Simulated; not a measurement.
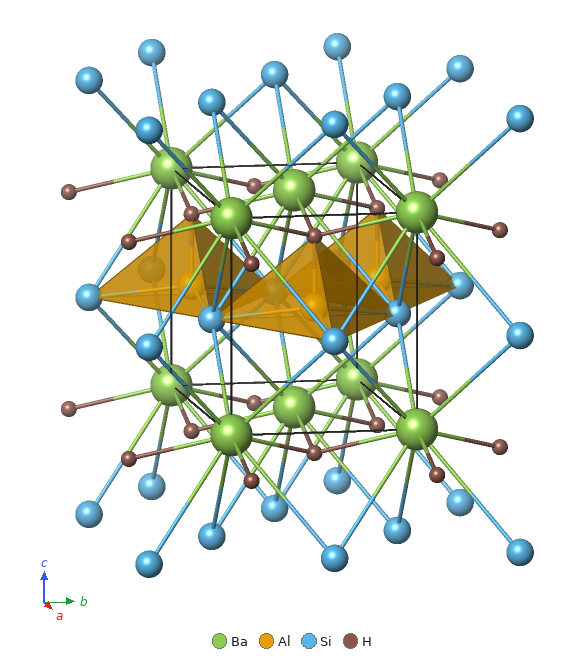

Polyhedral representation of a periodic structure, projected slightly off an axis. The outline marks the conventional unit cell. Some neighbours outside the box are added.

BaAlSiH, space group Cm (No. 8), a = 7.481 Å, b = 4.516 Å, c = 5.253 Å, α = 90.00°, β = 90.00°, γ = 90.00°. Origin of the cell: a structure listed in the Materials Project. The cell was then strained or its atoms displaced on purpose. It was run through an electronic-structure code as a DFT input.

This one geometry was computed with an electronic-structure code (DFT, plane waves, PAW) at three levels of theory: r2SCAN, HSE06 and PBE. It was relaxed with r2SCAN and then strained.

### How does the band gap change with the level of theory?

PBE: a gap of 0.52 eV, indirect; r2SCAN: a gap of 0.74 eV, indirect; HSE06: a gap of 0.98 eV, indirect.

### Collect the results in a table.

| level | cutoff (eV) | k-mesh of the run's cell | gap (eV) | pressure (GPa) |
| --- | --- | --- | --- | --- |
| r2SCAN | 500 | 12×12×6 | 0.74 | -2.4 |
| HSE06 | 420 | 6×6×4 | 0.98 | -2.8 |
| PBE | 420 | 12×12×6 | 0.52 | -2.2 |

Gaps are taken on the k-mesh or band path of each run.

Wall times with 4 atoms in the input: PBE single point, 20 s; r2SCAN single point, 42 s; HSE06 single point, 3.3 min. They ran on 4 threads of Arm Neoverse N1. This isn't a like-for-like benchmark. The hosts were shared with other jobs. The program was a development build.
